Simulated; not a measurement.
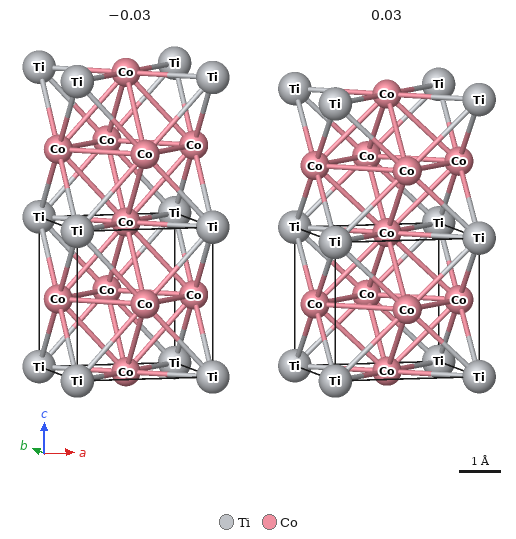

Solid TiCo3 (set up in Pm-3m), under biaxial strain in the a–b plane (c relaxed, atoms fixed by symmetry), with energies (extrapolated to zero smearing) counted from the relaxed crystal, which is the row at zero. The picture shows the first and the last member. A ball-and-stick model of the cell of the calculation, repeated 1 × 1 × 2 with one cell outlined, seen slightly off an axis.

Computed with an electronic-structure code: DFT PBE, scalar-relativistic, plane waves, PAW. Settings: plane-wave cutoff 420 eV; k-point mesh 14 × 14 × 14; occupations gaussian; smearing width 0.1 eV; collinear spin; force threshold 0.008 eV/Å.

```json
{"strain": "−0.03", "energy (meV/atom)": "17.09", "a (Å)": "3.497", "c (Å)": "3.743"}
{"strain": "−0.02", "energy (meV/atom)": "7.52", "a (Å)": "3.533", "c (Å)": "3.696"}
{"strain": "−0.01", "energy (meV/atom)": "?", "a (Å)": "?", "c (Å)": "?"}
{"strain": "0.0", "energy (meV/atom)": "0.00", "a (Å)": "3.605", "c (Å)": "3.605"}
{"strain": "0.01", "energy (meV/atom)": "1.51", "a (Å)": "3.641", "c (Å)": "3.561"}
{"strain": "0.02", "energy (meV/atom)": "5.88", "a (Å)": "3.677", "c (Å)": "3.514"}
{"strain": "0.03", "energy (meV/atom)": "12.38", "a (Å)": "3.713", "c (Å)": "3.463"}
```

> Fill in the missing row.

A parabola through three neighbouring rows (−0.03, −0.02, 0.0) gives, with Lagrange weights, (−0.3333)(17.09) + (1.0000)(7.52) + (0.3333)(0.00) = 1.82 meV/atom. The calculation gives 1.87 meV/atom (a = 3.569 Å, c = 3.651 Å). The estimate is 0.05 meV/atom too low. From the first member to the last: Co–Ti 2.472 → 2.625 Å, Co–Co 2.472 → 2.625 Å, Co–Ti 2.561 → 2.539 Å.

The whole series:

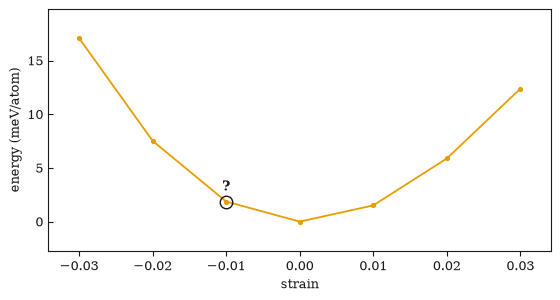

The cells carry a magnetic moment (2.9 to 3.0 μB per cell in all, first to last member); only the order that this cell allows was tried.

Wall-clock times with 4 atoms in the input, where recorded: PBE single point, 17 s; PBE cell relaxation (6 runs), 2 to 3.4 min each. They ran on one thread of AMD EPYC 9R45 (Zen 5). Launch command: `dft run input.yaml --threads 1 --pin off --max-ram 2560MiB --backend cpu --events-out ev --progress --plain --runs-dir out`. This isn't a like-for-like benchmark. The hosts were shared with other jobs. The program was a development build.
